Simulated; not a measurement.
**Ta: one change and its effect**

System: Ta (I4mm, 8 atoms in the cell).
Method of the first run: DFT r2SCAN, scalar-relativistic, plane waves, PAW, no spin polarisation.

The structure derives from an entry of the Crystallography Open Database. Text and figures count atoms from 1; the logs count them from 0 in places.

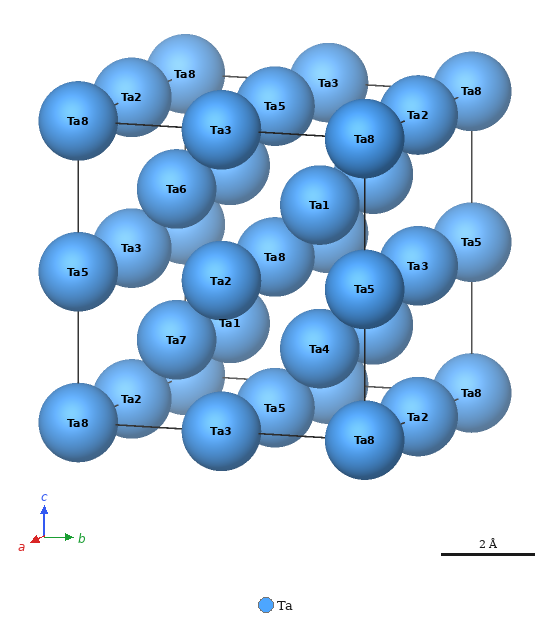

**Figure 1.** The input geometry (spheres-only view of the cell 2 times as large as that of the calculation, set on its symmetry axes, seen slightly off an axis; atoms are numbered from 1 in the order of the input). An atom can appear more than once, as a periodic image.

### Input file, the first run
```yaml
crystal:
  lattice:
    - [-3.3045733232, -3.3045733232, 3.3045733232]
    - [-3.3045733232, 3.3045733232, -3.3045733232]
    - [3.3045733232, -3.3045733232, -3.3045733232]
  atoms:
    - { symbol: Ta, position: [0.4757911258, 0.4757911258, 0.5] }
    - { symbol: Ta, position: [0.0, 0.5, 0.5] }
    - { symbol: Ta, position: [0.5, 0.0, 0.5] }
    - { symbol: Ta, position: [0.0, 0.0, 0.5] }
    - { symbol: Ta, position: [0.5, 0.5, 0.0] }
    - { symbol: Ta, position: [0.0, 0.5, 0.0] }
    - { symbol: Ta, position: [0.5, 0.0, 0.0] }
    - { symbol: Ta, position: [0.0, 0.0, 0.0] }
basis:
  ecutwfc: 500
kpoints:
  mp_grid: { grid: [14, 14, 14] }
hamiltonian:
  xc: r2scan
scf:
  occupations: { method: gaussian, width: 0.15 }
output:
  forces: true
  stress: true
  eigenvalues: true
```

Launched with:
```bash
dft run input.yaml --threads 1 --pin off --max-ram 2560MiB --backend cpu --events-out ev --progress --plain --runs-dir out
```

Hardware: 1 thread of Intel Xeon (Sapphire Rapids), 16 GiB of memory available, shared host.

### Output, shortened to warnings, some set-up lines, iterations and results (the first run)
```
Basis set: ecut = 500 eV, 3589 PW (Γ), exchange–correlation on 180×180×180 points (64 copies of the dense FFT grid, shifted against one another)
Symmetry: 8 space group operations
k-points: 244 of 2744 (time reversal used)
Initial density: superposition of atomic densities (neutral atoms: chi_scale 0, normalization atom), corrected by the library's trained network
[...]
SCF iter   1: F=—  HF=-79554.325570 eV  |F-HF|=—  |Δ(HF+E_count)|=         —  Δρ=6.16e-3  dr2=1.76e-2  dr2_τ=1.25e-1  ethr=1.77e-3  ⟨swp⟩=5.2  Hψ=60064  notcnv=0  defer=11
SCF iter   2: F=—  HF=-79554.463641 eV  |F-HF|=—  |Δ(HF+E_count)|=   1.38e-1  Δρ=4.05e-3  dr2=7.86e-3  dr2_τ=2.27e-3  ethr=1.69e-5  ⟨swp⟩=2.0  Hψ=29743  notcnv=0  defer=10
SCF iter   3: F=—  HF=-79554.471457 eV  |F-HF|=—  |Δ(HF+E_count)|=   7.82e-3  Δρ=5.37e-4  dr2=6.20e-4  dr2_τ=1.89e-4  ethr=7.56e-6  ⟨swp⟩=3.0  Hψ=29759  notcnv=0  defer=10
SCF iter   4: F=—  HF=-79554.471539 eV  |F-HF|=—  |Δ(HF+E_count)|=   8.19e-5  Δρ=2.43e-4  dr2=1.11e-4  dr2_τ=1.82e-5  ethr=5.97e-7  ⟨swp⟩=2.0  Hψ=19307  notcnv=0  defer=10
SCF iter   5: F=—  HF=-79554.471541 eV  |F-HF|=—  |Δ(HF+E_count)|=   1.69e-6  Δρ=9.45e-5  dr2=1.16e-5  dr2_τ=1.10e-6  ethr=1.07e-7  ⟨swp⟩=2.0  Hψ=19310  notcnv=0  defer=10
SCF iter   6: F=—  HF=-79554.471693 eV  |F-HF|=—  |Δ(HF+E_count)|=   1.52e-4  Δρ=4.01e-5  dr2=1.86e-6  dr2_τ=2.25e-7  ethr=1.12e-8  ⟨swp⟩=2.0  Hψ=19099  notcnv=0  defer=10
SCF iter   7: F=—  HF=-79554.471693 eV  |F-HF|=—  |Δ(HF+E_count)|=   3.77e-7  Δρ=1.75e-5  dr2=2.31e-7  dr2_τ=2.41e-8  ethr=1.79e-9  ⟨swp⟩=2.0  Hψ=18603  notcnv=0  defer=10
SCF iter   8: F=-79554.471693 eV  HF=-79554.471693 eV  |F-HF|=1.86e-9  |Δ(HF+E_count)|=   1.28e-7  Δρ=3.21e-6  dr2=1.03e-8  dr2_τ=4.13e-10  ethr=9.62e-11  ⟨swp⟩=10.5  …
SCF 1 converged in 8 iterations: F = -79554.471693 eV  dr2 = 1.03e-8
SCF converged after 8 iterations
Free energy (F): -79554.471693 eV
Harris-Foulkes:  -79554.471693 eV  (|F-HF|=1.86e-9)
Internal energy: -79554.360591 eV  (E = F + TS)
E sigma→0 (E₀):  -79554.416142 eV
Entropy (-TS):   -0.111102 eV (-13.888 meV/atom)
Fermi energy:    18.459008 eV
--- Per-component energies (eV) ---
  E_band       = -935.911348
  E_kinetic    = 2936.121086
  E_local      = -4401.592411  (includes V_loc(G=0)·N_el)
  E_nonlocal   = 120.172528
  E_hartree    = 1530.149999
  E_xc         = -1635.380484
  E_vxc        = -1776.671104  (∫ρ·V_xc dr)
  E_paw        = -67384.140681  (= ΣΔE_a)
  E_vpaw       = -964.028962  (= ΣTr[D̂ρ^β])
  E_aug_tail   = 0.000681  (compensation charges beyond the density's cutoff)
  E_vtau       = 89.783989  (kinetic-family band-sum trace: ∫τ·v_τ [+ j·A + Jᵃ·Aᵃ] dr)
  E_ewald      = -10713.641068
  E_core_change = -6.050242  (= ΣΔE_core)
  E_smearing   = -0.111102  (= −TS)
  E_closure    = 0.000000  (closes the sum)
  Σ components = -79554.471693   (vs F -79554.471693, Δ=0.00e0)
--- Forces (eV/Å), atoms counted from 1 ---
  atom   1  Ta    -1.65825803    -0.00000000     0.00000000
  atom   2  Ta     0.35964146     0.13820767    -0.13820767
  atom   3  Ta     0.35964146    -0.13820767     0.13820767
  atom   4  Ta    -0.23663998    -0.00000000    -0.00000000
  atom   5  Ta     0.35964146    -0.13820767    -0.13820767
  atom   6  Ta     0.22816662     0.00000000    -0.00000000
  atom   7  Ta     0.22816662    -0.00000000     0.00000000
  atom   8  Ta     0.35964146     0.13820767     0.13820767
  max |Σ_I F_I| component: 1.06e-6 eV/Å
--- Stress (GPa, compression-positive) ---
        0.436813       0.000000       0.000000
        0.000000       0.713690      -0.000000
        0.000000      -0.000000       0.713690
  P = ⅓ Tr σ = 0.6214 GPa (6.214 kbar)
```

The input of the second run differs as follows (lines with − go, lines with + come):
```diff
-    - { symbol: Ta, position: [0.4757911258, 0.4757911258, 0.5] }
+    - { symbol: Ta, position: [0.5302610928, 0.5302610928, 0.5] }
```

What does this change do to the results?

With the same functional and potentials, the second run lies 9.3 meV per atom higher. The pressure goes from 0.62 to 0.87 GPa. The largest force goes from 1.658 to 2.066 eV/Å. The SCF takes 7 iterations against 8.

### Output, shortened to warnings, some set-up lines, iterations and results (the second run)
```
Basis set: ecut = 500 eV, 3589 PW (Γ), exchange–correlation on 180×180×180 points (64 copies of the dense FFT grid, shifted against one another)
Symmetry: 8 space group operations
k-points: 244 of 2744 (time reversal used)
Initial density: superposition of atomic densities (neutral atoms: chi_scale 0, normalization atom), corrected by the library's trained network
[...]
SCF iter   1: F=—  HF=-79554.250609 eV  |F-HF|=—  |Δ(HF+E_count)|=         —  Δρ=6.27e-3  dr2=2.15e-2  dr2_τ=1.26e-1  ethr=1.77e-3  ⟨swp⟩=5.2  Hψ=60373  notcnv=0  defer=11
SCF iter   2: F=—  HF=-79554.389152 eV  |F-HF|=—  |Δ(HF+E_count)|=   1.39e-1  Δρ=4.08e-3  dr2=8.36e-3  dr2_τ=2.31e-3  ethr=2.06e-5  ⟨swp⟩=2.0  Hψ=28790  notcnv=0  defer=11
SCF iter   3: F=—  HF=-79554.396943 eV  |F-HF|=—  |Δ(HF+E_count)|=   7.79e-3  Δρ=6.77e-4  dr2=9.88e-4  dr2_τ=2.71e-4  ethr=8.04e-6  ⟨swp⟩=3.0  Hψ=29802  notcnv=0  defer=11
SCF iter   4: F=—  HF=-79554.397045 eV  |F-HF|=—  |Δ(HF+E_count)|=   1.02e-4  Δρ=2.61e-4  dr2=1.12e-4  dr2_τ=1.87e-5  ethr=9.50e-7  ⟨swp⟩=2.0  Hψ=19350  notcnv=0  defer=11
SCF iter   5: F=—  HF=-79554.397045 eV  |F-HF|=—  |Δ(HF+E_count)|=   4.44e-7  Δρ=8.72e-5  dr2=1.07e-5  dr2_τ=1.21e-6  ethr=1.08e-7  ⟨swp⟩=2.0  Hψ=19544  notcnv=0  defer=11
SCF iter   6: F=—  HF=-79554.397203 eV  |F-HF|=—  |Δ(HF+E_count)|=   1.58e-4  Δρ=3.22e-5  dr2=1.33e-6  dr2_τ=2.63e-7  ethr=1.03e-8  ⟨swp⟩=2.0  Hψ=19333  notcnv=0  defer=11
SCF iter   7: F=-79554.397203 eV  HF=-79554.397203 eV  |F-HF|=2.72e-8  |Δ(HF+E_count)|=   2.43e-7  Δρ=1.07e-5  dr2=8.81e-8  dr2_τ=1.20e-8  ethr=9.62e-11  ⟨swp⟩=9.6  Hψ=70344  …
SCF 1 converged in 7 iterations: F = -79554.397203 eV  dr2 = 8.81e-8
SCF converged after 7 iterations
Free energy (F): -79554.397203 eV
Harris-Foulkes:  -79554.397203 eV  (|F-HF|=2.72e-8)
Internal energy: -79554.287615 eV  (E = F + TS)
E sigma→0 (E₀):  -79554.342409 eV
Entropy (-TS):   -0.109588 eV (-13.699 meV/atom)
Fermi energy:    18.467957 eV
--- Per-component energies (eV) ---
  E_band       = -935.964537
  E_kinetic    = 2936.441376
  E_local      = -4408.867972  (includes V_loc(G=0)·N_el)
  E_nonlocal   = 120.348744
  E_hartree    = 1533.607190
  E_xc         = -1635.452685
  E_vxc        = -1776.791313  (∫ρ·V_xc dr)
  E_paw        = -67384.215425  (= ΣΔE_a)
  E_vpaw       = -964.114472  (= ΣTr[D̂ρ^β])
  E_aug_tail   = 0.000684  (compensation charges beyond the density's cutoff)
  E_vtau       = 89.802948  (kinetic-family band-sum trace: ∫τ·v_τ [+ j·A + Jᵃ·Aᵃ] dr)
  E_ewald      = -10710.099286
  E_core_change = -6.050242  (= ΣΔE_core)
  E_smearing   = -0.109588  (= −TS)
  E_closure    = 0.000000  (closes the sum)
  Σ components = -79554.397203   (vs F -79554.397203, Δ=0.00e0)
--- Forces (eV/Å), atoms counted from 1 ---
  atom   1  Ta     2.06575366    -0.00000000    -0.00000000
  atom   2  Ta    -0.44181079    -0.18208801     0.18208801
  atom   3  Ta    -0.44181079     0.18208801    -0.18208801
  atom   4  Ta     0.26758937     0.00000000     0.00000000
  atom   5  Ta    -0.44181079     0.18208801     0.18208801
  atom   6  Ta    -0.28304667    -0.00000000    -0.00000000
  atom   7  Ta    -0.28304667     0.00000000     0.00000000
  atom   8  Ta    -0.44181079    -0.18208801    -0.18208801
  max |Σ_I F_I| component: 6.53e-6 eV/Å
--- Stress (GPa, compression-positive) ---
        0.594304       0.000000       0.000000
        0.000000       1.006874       0.000000
        0.000000       0.000000       1.006874
  P = ⅓ Tr σ = 0.8694 GPa (8.694 kbar)
```

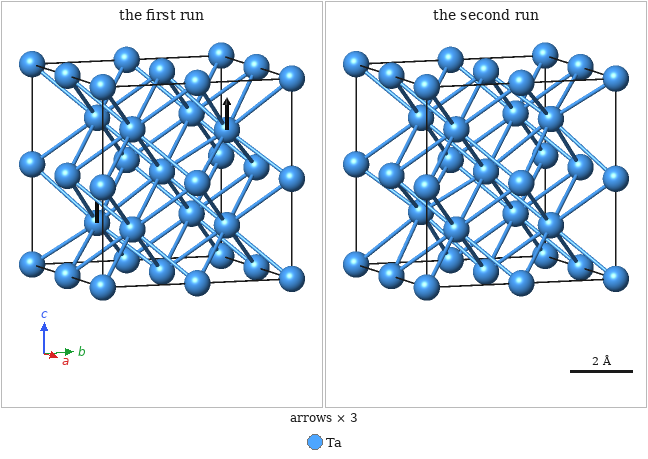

**Figure 2.** The two input geometries at one scale (ball-and-stick view of the cell 2 times as large as that of the calculation, set on its symmetry axes, seen slightly off an axis). The black arrows on the first give the shifts of the atoms relative to the cell, magnified 3 times. The atom that moves furthest is a Ta atom (0.36 Å). The cell stays as it was. Among the contacts that change: Ta–Ta 2.773 → 2.982 Å, Ta–Ta 2.957 → 2.751 Å.

### The two runs side by side

| quantity | the first run | the second run |
| --- | --- | --- |
| outcome | converged | converged |
| free energy per atom (eV) | −9944.3090 | −9944.2997 |
| energy per atom, smearing taken to zero (eV) | −9944.3020 | −9944.2928 |
| gap on the mesh (eV) | 0.00 | 0.00 |
| pressure (GPa) | 0.62 | 0.87 |
| largest force (eV/Å) | 1.658 | 2.066 |
| SCF iterations | 8 | 7 |
| irreducible k-points | 244 | 244 |
| plane waves at Γ | 3589 | 3589 |
| wall time (shared host) | 3.3 min | 3.2 min |

For both runs: Spin–orbit coupling is left out, which matters for Ta.
